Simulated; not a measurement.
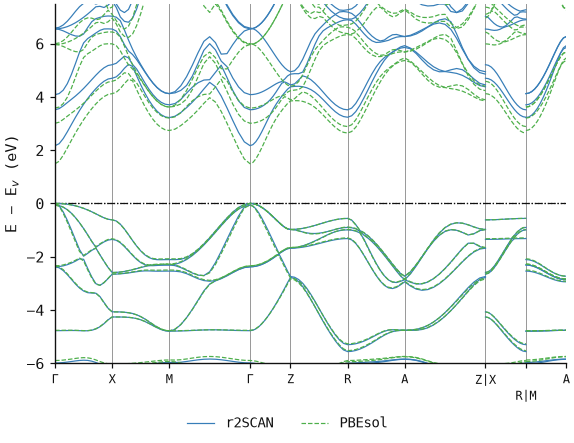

Band structures of Zn2SeS, space group P-4m2 (No. 115), 4 atoms in the cell (a = 3.909 Å, c = 5.522 Å (tetragonal axes)), by two methods on the same cell. Each is counted from its own valence-band top.

Question: What changes from one method to the other?

Answer: r2SCAN gives a gap of 2.17 eV along the path and PBEsol gives a gap of 1.49 eV along the path. Over the top 3 filled bands the two differ by 0.02 eV on average.

Settings. r2SCAN: built-in PAW, no spin polarisation, no spin-orbit coupling, 7×7×5 k mesh, 500 eV cutoff, Fermi-Dirac smearing of 0.05 eV. PBEsol: built-in PAW, no spin polarisation, no spin-orbit coupling, 7×7×5 k mesh, 420 eV cutoff, Fermi-Dirac smearing of 0.05 eV.

Spin-orbit coupling is left out, which matters for Se. The PAW data sets were made with another functional. LDA, GGA and most meta-GGA functionals understate gaps. The cell comes from a database of computed structures, and whether it is the stable form of this composition wasn't checked.

Wall time of the runs with 4 atoms in the input: PBEsol band structure, 22 s on one thread of Intel Xeon at 2.3 GHz; r2SCAN band structure, 33 s on 2 threads of Arm Neoverse V1. The times give a sense of scale, and aren't a controlled comparison. The hosts were shared, and the program was a development build.
